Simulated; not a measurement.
**TaN: geometry relaxation (part 3 of 3)**

TaN (slab, 24 atoms in the cell); DFT PBE, scalar-relativistic, plane waves, PAW, no spin polarisation; cutoff 420 eV, 3×3×1 k-mesh, Gaussian smearing of 0.1 eV. The structure derives from an entry of the Crystallography Open Database. The input holds or restrains some coordinates. It belongs to a series of runs on one base structure; here: clean slab, lower planes held.

Geometry of the input (Å; fractional positions):
```
6.2470  0.0000  0.0000
0.0000  6.2470  0.0000
0.0000  0.0000  20.4173
Ta 0.5000  0.5000  0.3918
Ta 0.5000  0.0000  0.3918
Ta 0.0000  0.5000  0.3918
Ta 0.0000  0.0000  0.3918
N  0.2500  0.2500  0.3918
N  0.2500  0.7500  0.3918
N  0.7500  0.2500  0.3918
N  0.7500  0.7500  0.3918
Ta 0.7500  0.7500  0.5000
Ta 0.7500  0.2500  0.5000
Ta 0.2500  0.7500  0.5000
Ta 0.2500  0.2500  0.5000
N  0.5000  0.5000  0.5000
N  0.5000  0.0000  0.5000
N  0.0000  0.5000  0.5000
N  0.0000  0.0000  0.5000
Ta 0.0000  0.0000  0.6082
Ta 0.0000  0.5000  0.6082
Ta 0.5000  0.0000  0.6082
Ta 0.5000  0.5000  0.6082
N  0.7500  0.7500  0.6082
N  0.7500  0.2500  0.6082
N  0.2500  0.7500  0.6082
N  0.2500  0.2500  0.6082
```

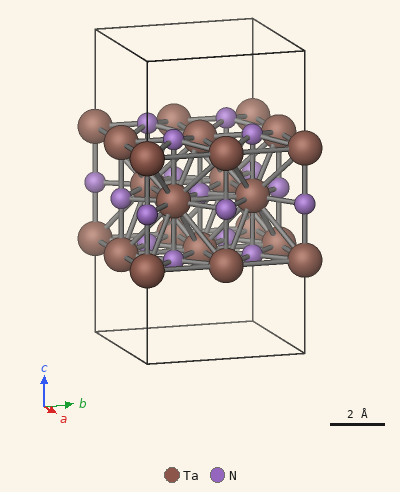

**Figure 1.** The geometry at step 3 of the log (ball-and-stick view of the cell of the calculation, with the vacuum cut short, seen slightly off an axis).

Output, continued
```
  k-point 2: bands = ["-65.0263", "-65.0176", "-65.0176", "-65.0091", "-64.8352", "-64.8253", "-64.8253", "-64.8164", "-64.6327", "-64.6253", "-64.6253", "-64.6169", "-31.7264", "-31.7264", "-31.7026", "-31.7026", "-31.6936", "-31.6741", "-31.6597", "-31.6333", "-31.5954", "-31.5672", "-31.5672", "-31.5498", "-31.5321", "-31.5321", "-31.5276", "-31.4768", "-31.4719", "-31.4474", "-31.4347", "-31.4347", "-31.3447", "-31.3366", "-31.3100", "-31.3100", "-31.2638", "-31.2436", "-31.2023", "-31.2023", "-31.1460", "-31.1460", "-31.1447", "-31.1217", "-31.0327", "-31.0017", "-31.0017", "-30.9858", "-12.9684", "-12.5391", "-12.4163", "-12.4163", "-11.7189", "-11.4419", "-11.3715", "-11.2641", "-11.2641", "-10.9962", "-10.8648", "-10.8648", "-4.0560", "-4.0560", "-3.6616", "-3.6616", "-3.6056", "-3.1284", "-3.0380", "-2.9619", "-2.6941", "-2.6941", "-2.2055", "-2.2055", "-2.1926", "-2.0112", "-2.0112", "-1.9717", "-1.7909", "-1.7035", "-1.6734", "-1.2714", "-1.2714", "-1.2605", "-1.1578", "-1.1578", "-1.0457", "-0.9284", "-0.8177", "-0.8177", "-0.7785", "-0.5905", "-0.4221", "-0.4221", "-0.3981", "-0.3431", "-0.1234", "-0.1118", "1.2253", "2.2871", "2.2871", "2.3086", "3.1726", "3.1933", "3.8302", "4.2518", "4.3339", "4.5387", "4.5387", "4.5706", "4.7901", "4.7901", "4.8013", "5.0217", "5.0398", "5.0398", "5.2272", "5.2272", "5.4692", "5.6738", "5.6738", "5.7831", "5.9551", "5.9837", "5.9837", "6.2267", "6.2267", "6.2836", "6.4338", "6.4338", "6.4715", "6.5013", "6.7305", "6.9973"]
--- Relaxed structure (5 steps of the walk, 5 accepted, 0 SCFs on fresh bases) ---
  F+E_penalty+E_count = -123808.03030763 eV   max|allowed force component| = 2.167e-2 eV/Å
  atoms:
    - { symbol: Ta, position: [0.5, 0.5, 0.3918251645] }
    - { symbol: Ta, position: [0.5, 0.0, 0.3918251645] }
    - { symbol: Ta, position: [0.0, 0.5, 0.3918251645] }
    - { symbol: Ta, position: [0.0, 0.0, 0.3918251645] }
    - { symbol: N, position: [0.25, 0.25, 0.3918251645] }
    - { symbol: N, position: [0.25, 0.7500000000000001, 0.3918251645] }
    - { symbol: N, position: [0.7500000000000001, 0.25, 0.3918251645] }
    - { symbol: N, position: [0.7500000000000001, 0.7500000000000001, 0.3918251645] }
    - { symbol: Ta, position: [0.7500000000000001, 0.7500000000000001, 0.5027126835523935] }
    - { symbol: Ta, position: [0.7500000000000001, 0.25, 0.5027126835523935] }
    - { symbol: Ta, position: [0.25, 0.7500000000000001, 0.5027126835523935] }
    - { symbol: Ta, position: [0.25, 0.25, 0.5027126835523935] }
    - { symbol: N, position: [0.5, 0.5, 0.4974569431662299] }
    - { symbol: N, position: [0.5, -8.622727139624557e-35, 0.4974569431662299] }
    - { symbol: N, position: [4.619662193798855e-34, 0.5, 0.4974569431662299] }
    - { symbol: N, position: [4.975831404908347e-34, 1.411429637938545e-34, 0.4974569431662299] }
    - { symbol: Ta, position: [1.3463978969413763e-33, 1.1157760747014178e-33, 0.6032312034012134] }
    - { symbol: Ta, position: [4.321961335011817e-33, 0.5, 0.6032312034012134] }
    - { symbol: Ta, position: [0.5, 1.1079481799517587e-33, 0.6032312034012134] }
    - { symbol: Ta, position: [0.5, 0.5, 0.6032312034012134] }
    - { symbol: N, position: [0.7500000000000001, 0.7500000000000001, 0.6185233854837335] }
    - { symbol: N, position: [0.7500000000000001, 0.25, 0.6185233854837335] }
    - { symbol: N, position: [0.25, 0.7500000000000001, 0.6185233854837335] }
    - { symbol: N, position: [0.25, 0.25, 0.6185233854837335] }
```

Trajectory as extended XYZ (Å, eV, eV/Å), 5 frames, from step=1 to step=5
```
24
Lattice="6.2470 0.0000 0.0000 0.0000 6.2470 0.0000 0.0000 0.0000 20.4173" Properties=species:S:1:pos:R:3:forces:R:3 step=1 energy=-123806.97429
Ta    3.1235    3.1235    8.0000    0.0000   0.0000   1.4486
Ta    3.1235    0.0000    8.0000    0.0000   0.0000   1.4486
Ta    0.0000    3.1235    8.0000    0.0000   0.0000   1.4486
Ta    0.0000    0.0000    8.0000    0.0000   0.0000   1.4486
N     1.5617    1.5617    8.0000    0.0000   0.0000  -1.6372
N     1.5617    4.6852    8.0000    0.0000   0.0000  -1.6372
N     4.6852    1.5617    8.0000    0.0000   0.0000  -1.6372
N     4.6852    4.6852    8.0000    0.0000   0.0000  -1.6372
Ta    4.6852    4.6852   10.2086    0.0000   0.0000   0.0000
Ta    4.6852    1.5617   10.2086    0.0000   0.0000   0.0000
Ta    1.5617    4.6852   10.2086    0.0000   0.0000   0.0000
Ta    1.5617    1.5617   10.2086    0.0000   0.0000   0.0000
N     3.1235    3.1235   10.2086    0.0000   0.0000   0.0000
N     3.1235    0.0000   10.2086    0.0000   0.0000   0.0000
N     0.0000    3.1235   10.2086    0.0000   0.0000   0.0000
N     0.0000    0.0000   10.2086    0.0000   0.0000   0.0000
Ta    0.0000    0.0000   12.4173    0.0000   0.0000  -1.4486
Ta    0.0000    3.1235   12.4173    0.0000   0.0000  -1.4486
Ta    3.1235    0.0000   12.4173    0.0000   0.0000  -1.4486
Ta    3.1235    3.1235   12.4173    0.0000   0.0000  -1.4486
N     4.6852    4.6852   12.4173    0.0000   0.0000   1.6372
N     4.6852    1.5617   12.4173    0.0000   0.0000   1.6372
N     1.5617    4.6852   12.4173    0.0000   0.0000   1.6372
N     1.5617    1.5617   12.4173    0.0000   0.0000   1.6372
24
Lattice="6.2470 0.0000 0.0000 0.0000 6.2470 0.0000 0.0000 0.0000 20.4173" Properties=species:S:1:pos:R:3:forces:R:3 step=2 energy=-123807.95127
Ta    3.1235    3.1235    8.0000    0.0000   0.0000   1.0066
Ta    3.1235    0.0000    8.0000    0.0000   0.0000   1.0066
Ta    0.0000    3.1235    8.0000    0.0000   0.0000   1.0066
Ta    0.0000    0.0000    8.0000    0.0000   0.0000   1.0066
N     1.5617    1.5617    8.0000    0.0000   0.0000  -0.9984
N     1.5617    4.6852    8.0000    0.0000   0.0000  -0.9984
N     4.6852    1.5617    8.0000    0.0000   0.0000  -0.9984
N     4.6852    4.6852    8.0000    0.0000   0.0000  -0.9984
Ta    4.6852    4.6852   10.2579    0.0000   0.0000  -0.0777
Ta    4.6852    1.5617   10.2579    0.0000   0.0000  -0.0777
Ta    1.5617    4.6852   10.2579    0.0000   0.0000  -0.0777
Ta    1.5617    1.5617   10.2579    0.0000   0.0000  -0.0777
N     3.1235    3.1235   10.1789    0.0000   0.0000  -0.2458
N     3.1235    0.0000   10.1789    0.0000   0.0000  -0.2458
N     0.0000    3.1235   10.1789    0.0000   0.0000  -0.2458
N     0.0000    0.0000   10.1789    0.0000   0.0000  -0.2458
Ta    0.0000    0.0000   12.3217    0.0000   0.0000  -0.1833
Ta    0.0000    3.1235   12.3217    0.0000   0.0000  -0.1833
Ta    3.1235    0.0000   12.3217    0.0000   0.0000  -0.1833
Ta    3.1235    3.1235   12.3217    0.0000   0.0000  -0.1833
N     4.6852    4.6852   12.5596    0.0000   0.0000   0.5020
N     4.6852    1.5617   12.5596    0.0000   0.0000   0.5020
N     1.5617    4.6852   12.5596    0.0000   0.0000   0.5020
N     1.5617    1.5617   12.5596    0.0000   0.0000   0.5020
24
Lattice="6.2470 0.0000 0.0000 0.0000 6.2470 0.0000 0.0000 0.0000 20.4173" Properties=species:S:1:pos:R:3:forces:R:3 step=3 energy=-123808.02518
Ta    3.1235    3.1235    8.0000    0.0000   0.0000   0.8806
Ta    3.1235    0.0000    8.0000    0.0000   0.0000   0.8806
Ta    0.0000    3.1235    8.0000    0.0000   0.0000   0.8806
Ta    0.0000    0.0000    8.0000    0.0000   0.0000   0.8806
N     1.5617    1.5617    8.0000    0.0000   0.0000  -0.7831
N     1.5617    4.6852    8.0000    0.0000   0.0000  -0.7831
N     4.6852    1.5617    8.0000    0.0000   0.0000  -0.7831
N     4.6852    4.6852    8.0000    0.0000   0.0000  -0.7831
Ta    4.6852    4.6852   10.2745    0.0000   0.0000  -0.0957
Ta    4.6852    1.5617   10.2745    0.0000   0.0000  -0.0957
Ta    1.5617    4.6852   10.2745    0.0000   0.0000  -0.0957
Ta    1.5617    1.5617   10.2745    0.0000   0.0000  -0.0957
N     3.1235    3.1235   10.1619    0.0000   0.0000  -0.0873
N     3.1235    0.0000   10.1619    0.0000   0.0000  -0.0873
N     0.0000    3.1235   10.1619    0.0000   0.0000  -0.0873
N     0.0000    0.0000   10.1619    0.0000   0.0000  -0.0873
Ta    0.0000    0.0000   12.3118    0.0000   0.0000   0.1485
Ta    0.0000    3.1235   12.3118    0.0000   0.0000   0.1485
Ta    3.1235    0.0000   12.3118    0.0000   0.0000   0.1485
Ta    3.1235    3.1235   12.3118    0.0000   0.0000   0.1485
N     4.6852    4.6852   12.6381    0.0000   0.0000  -0.0626
N     4.6852    1.5617   12.6381    0.0000   0.0000  -0.0626
N     1.5617    4.6852   12.6381    0.0000   0.0000  -0.0626
N     1.5617    1.5617   12.6381    0.0000   0.0000  -0.0626
24
Lattice="6.2470 0.0000 0.0000 0.0000 6.2470 0.0000 0.0000 0.0000 20.4173" Properties=species:S:1:pos:R:3:forces:R:3 step=4 energy=-123808.02753
Ta    3.1235    3.1235    8.0000    0.0000   0.0000   0.7855
Ta    3.1235    0.0000    8.0000    0.0000   0.0000   0.7855
Ta    0.0000    3.1235    8.0000    0.0000   0.0000   0.7855
Ta    0.0000    0.0000    8.0000    0.0000   0.0000   0.7855
N     1.5617    1.5617    8.0000    0.0000   0.0000  -0.8780
N     1.5617    4.6852    8.0000    0.0000   0.0000  -0.8780
N     4.6852    1.5617    8.0000    0.0000   0.0000  -0.8780
N     4.6852    4.6852    8.0000    0.0000   0.0000  -0.8780
Ta    4.6852    4.6852   10.2574    0.0000   0.0000   0.0317
Ta    4.6852    1.5617   10.2574    0.0000   0.0000   0.0317
Ta    1.5617    4.6852   10.2574    0.0000   0.0000   0.0317
Ta    1.5617    1.5617   10.2574    0.0000   0.0000   0.0317
N     3.1235    3.1235   10.1463    0.0000   0.0000   0.0347
N     3.1235    0.0000   10.1463    0.0000   0.0000   0.0347
N     0.0000    3.1235   10.1463    0.0000   0.0000   0.0347
N     0.0000    0.0000   10.1463    0.0000   0.0000   0.0347
Ta    0.0000    0.0000   12.3023    0.0000   0.0000   0.0764
Ta    0.0000    3.1235   12.3023    0.0000   0.0000   0.0764
Ta    3.1235    0.0000   12.3023    0.0000   0.0000   0.0764
Ta    3.1235    3.1235   12.3023    0.0000   0.0000   0.0764
N     4.6852    4.6852   12.6262    0.0000   0.0000  -0.0506
N     4.6852    1.5617   12.6262    0.0000   0.0000  -0.0506
N     1.5617    4.6852   12.6262    0.0000   0.0000  -0.0506
N     1.5617    1.5617   12.6262    0.0000   0.0000  -0.0506
24
Lattice="6.2470 0.0000 0.0000 0.0000 6.2470 0.0000 0.0000 0.0000 20.4173" Properties=species:S:1:pos:R:3:forces:R:3 step=5 energy=-123808.03031
Ta    3.1235    3.1235    8.0000    0.0000   0.0000   0.8566
Ta    3.1235    0.0000    8.0000    0.0000   0.0000   0.8566
Ta    0.0000    3.1235    8.0000    0.0000   0.0000   0.8566
Ta    0.0000    0.0000    8.0000    0.0000   0.0000   0.8566
N     1.5617    1.5617    8.0000    0.0000   0.0000  -0.8506
N     1.5617    4.6852    8.0000    0.0000   0.0000  -0.8506
N     4.6852    1.5617    8.0000    0.0000   0.0000  -0.8506
N     4.6852    4.6852    8.0000    0.0000   0.0000  -0.8506
Ta    4.6852    4.6852   10.2640    0.0000   0.0000   0.0217
Ta    4.6852    1.5617   10.2640    0.0000   0.0000   0.0217
Ta    1.5617    4.6852   10.2640    0.0000   0.0000   0.0217
Ta    1.5617    1.5617   10.2640    0.0000   0.0000   0.0217
N     3.1235    3.1235   10.1567    0.0000   0.0000  -0.0108
N     3.1235    0.0000   10.1567    0.0000   0.0000  -0.0108
N     0.0000    3.1235   10.1567    0.0000   0.0000  -0.0108
N     0.0000    0.0000   10.1567    0.0000   0.0000  -0.0108
Ta    0.0000    0.0000   12.3163    0.0000   0.0000  -0.0095
Ta    0.0000    3.1235   12.3163    0.0000   0.0000  -0.0095
Ta    3.1235    0.0000   12.3163    0.0000   0.0000  -0.0095
Ta    3.1235    3.1235   12.3163    0.0000   0.0000  -0.0095
N     4.6852    4.6852   12.6286    0.0000   0.0000  -0.0073
N     4.6852    1.5617   12.6286    0.0000   0.0000  -0.0073
N     1.5617    4.6852   12.6286    0.0000   0.0000  -0.0073
N     1.5617    1.5617   12.6286    0.0000   0.0000  -0.0073
```

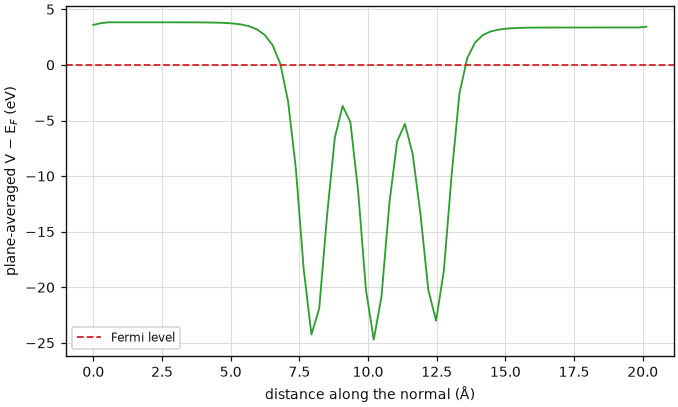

**Figure 2.** Plane average of the electrostatic potential energy of an electron across the cell, from the Fermi level. The vacuum level lies 3.37 eV above the Fermi level on the upper side and 3.83 eV on the lower.

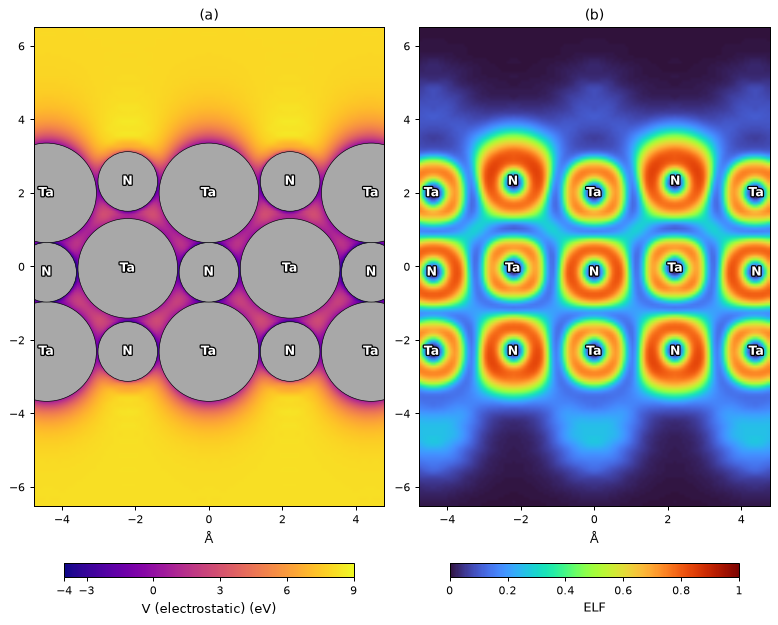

**Figure 3.** (a) electrostatic potential (local pseudopotential plus Hartree) felt by an electron; (b) ELF on the (11̄0) plane of the calculation cell, a cut from vacuum to vacuum. Grey discs, where drawn, cover atomic cores. Atoms in the plane: Ta and N. Ta–N (2.16 Å): the ELF is about 0.20 at the midpoint (no shared pair; the contact is polar). Ta–Ta (3.01 Å): the ELF is about 0.30 at the midpoint (no shared electron pair). Ta–N (2.21 Å): the ELF is about 0.20 at the midpoint; no shared pair; the contact is polar. Ta–N (2.26 Å): the ELF is about 0.15 at the midpoint (a polar contact without a shared pair, in a metal). Ta–N (2.36 Å): the ELF is about 0.15 at the midpoint; no shared pair; the contact is polar. The strong features right at Ta lie inside the PAW spheres (semicore, d or f shells) and say nothing about bonding. The plotted fields are those of the smooth pseudo-waves, so they aren't physical inside the PAW spheres.

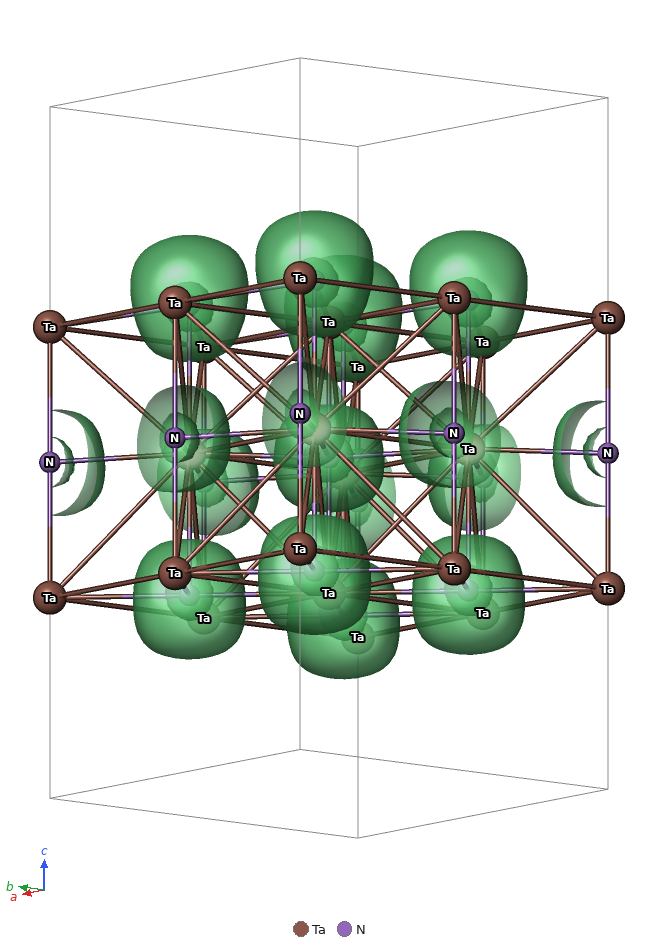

**Figure 4.** Isosurface of the ELF at 0.6 (green), seen at an oblique angle. Only the valence region is drawn (cores and ρ < 0.01 e/Å³ removed). Sticks mark near contacts. Along the contacts the grid gives the following. Ta–N (2.16 Å): the ELF is about 0.20 at the midpoint; a polar contact without a shared pair, in a metal. Ta–Ta (3.01 Å): the ELF is about 0.30 at the midpoint (no shared electron pair).

Results in brief

| quantity | value |
| --- | --- |
| outcome | converged under the restraints of the input |
| electrons treated | 216 |
| free energy | −123808.0303 eV |
| work function, top face | 3.37 eV |
| work function, bottom face | 3.83 eV |
| Fermi energy | 4.526 eV |
| gap on the k-point mesh | none (metallic) |
| final volume | 796.77 Å³ |
| work function (upper face) | 3.37 eV |
| largest force (length of the vector) at the end, held atoms and coordinates included | 0.857 eV/Å |
| hardware | 4 threads of Arm Neoverse V2, 24 GiB of memory available, shared host |
| wall time | 57 s (CPU time 3.7 min) |
| peak memory | 1.6 GiB |

The program warns: the exchange-correlation potential is rough where the density is thin. Spin–orbit coupling is left out, which matters for Ta.
